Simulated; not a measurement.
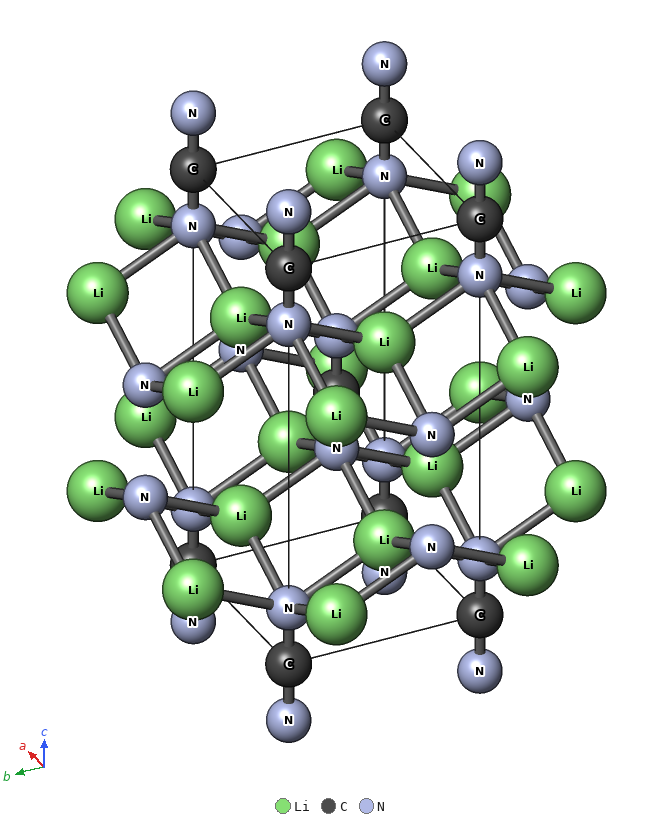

An orthographic ball-and-stick view of the structure, from a general direction. Atoms at the boundary of the conventional unit cell (the box) are drawn once for each face, edge or corner they touch. Bonded neighbours in the next cells are drawn too.

Li$_{2}$CN$_{2}$, space group I4/mmm (No. 139), a = 3.79 Å, b = 3.79 Å, c = 8.20 Å, α = 90.00°, β = 90.00°, γ = 90.00°.

Results below were computed with an electronic-structure code, DFT PBEsol, scalar-relativistic, plane waves, PAW; the settings were wavefunction cutoff 420 eV, k-points about 0.23 Å⁻¹ apart, Gaussian smearing of 0.05 eV, no spin polarisation.

Q: Does it come out as a metal, or with a gap?

A: An insulator at this level, with a gap of 3.38 eV on the k-mesh (the true edges may lie between mesh points, so the gap can be somewhat smaller).

Q: Under what pressure is the structure?

A: The computed pressure is 14.4 GPa (compressed: it would expand). The stress isn't hydrostatic: its largest component is 48.3 GPa in size.

The model was built from a structure as deposited in the Crystallography Open Database. The cell was then strained or its atoms displaced on purpose. It was the input of a calculation with the program.

At this level of theory the cell isn't at rest (compressed, at 14 GPa and forces up to 7.4 eV/Å), so its distances can differ from those at equilibrium, the more so the softer the solid.

Run time: the PBEsol single point behind this (5 atoms in its input) took 4.5 s of wall time on one thread (processor not recorded). The program was a development build.
